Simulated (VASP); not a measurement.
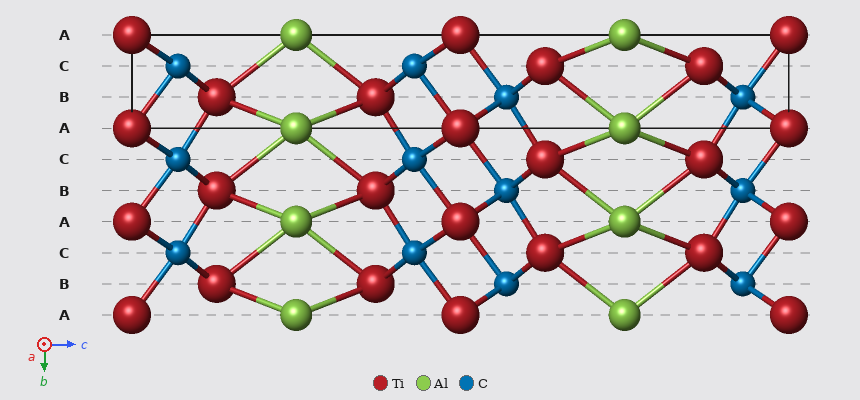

Projection along an edge of the hexagonal mesh, stacking direction c to the right. The dashed lines mark the three columns A (0, 0), B (1/3, 2/3) and C (2/3, 1/3). The sequence starts with the first layer at or above the cell's origin.

Ti3AlC2: an entry of the Crystallography Open Database, as set up for an electronic-structure calculation.

Read off the stacking sequence over one period.

Ti(A) – C(C) – Ti(B) – Al(A) – Ti(B) – C(C) – Ti(A) – C(B) – Ti(C) – Al(A) – Ti(C) – C(B) (twelve layers in 18.73 Å).

Heights of the layers:

```csv
layer,atoms (column),height (Å),to next (Å)
1,Ti(A),0.00,1.31
2,C(C),1.31,1.10
3,Ti(B),2.42,2.27
4,Al(A),4.68,2.27
5,Ti(B),6.95,1.10
6,C(C),8.05,1.31
7,Ti(A),9.37,1.31
8,C(B),10.68,1.10
9,Ti(C),11.78,2.27
10,Al(A),14.05,2.27
11,Ti(C),16.31,1.10
12,C(B),17.42,1.31
```

The PBE single point behind this (12 atoms in its input) took 3.6 min (wall time) on one MPI rank of Intel Xeon Platinum 8488C (Sapphire Rapids). Command: `mpirun -np 1 vasp_std > vasp.out`. The host was shared with other jobs.
